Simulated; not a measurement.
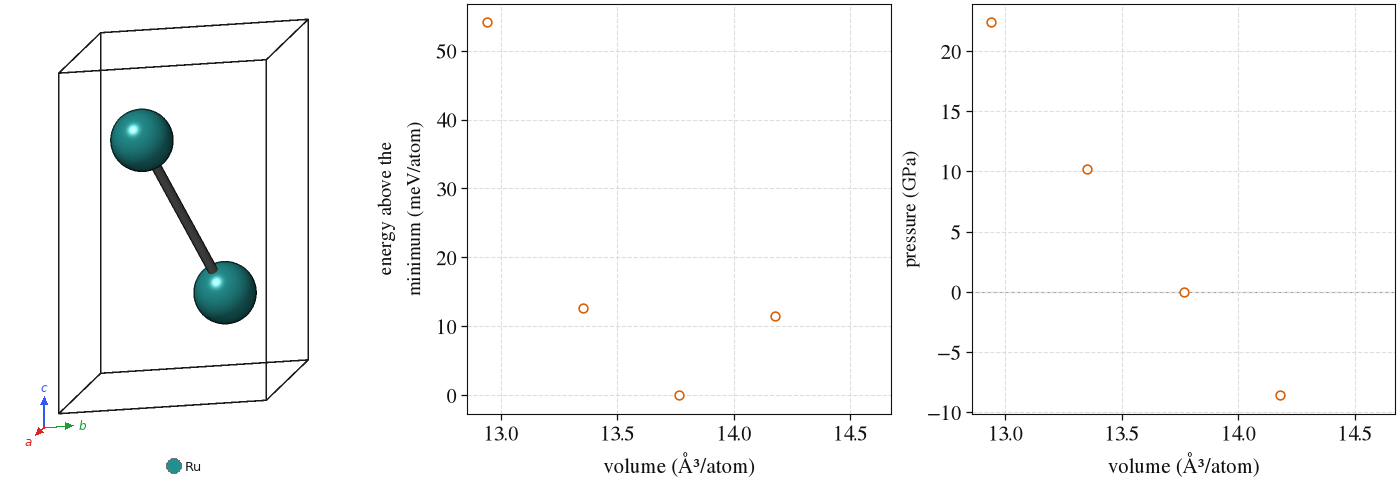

The plot gives the computed energy above the minimum and pressure against volume for Ru, space group P6_3/mmc (No. 194). The conventional cell is drawn beside the plot.

Cell as given: a = 2.720 Å, b = 2.720 Å, c = 4.297 Å, α = 90.00°, β = 90.00°, γ = 120.00°; 2 atoms.

Calculation: third-order Birch-Murnaghan fit to density functional energies at scaled volumes of the given relaxed cell, shape and atoms relaxed at each volume; energies count from the fitted minimum; plane waves with PAW datasets, Γ-centred k mesh. Level: PBE, no spin polarisation.

wave cutoff 420 eV; k mesh 18×18×10; occupations Gaussian; smearing width 0.1 eV.

The point at volume 14.591 Å³/atom is left out of the plot. What does the calculation give there?

```
volume (Å³/atom)  energy above the minimum (meV/atom)  pressure (GPa)
          14.591                                 43.2          -15.75
```

Run times: 5 of the runs behind this (inputs of 2 atoms) took 4.9 to 36 s of wall time each (median 33 s), on 1 to 4 threads of Intel Xeon Platinum 8259CL (Skylake/Cascade Lake) or Intel Xeon Platinum 8488C (Sapphire Rapids). The hosts were shared, and the program was a development build.
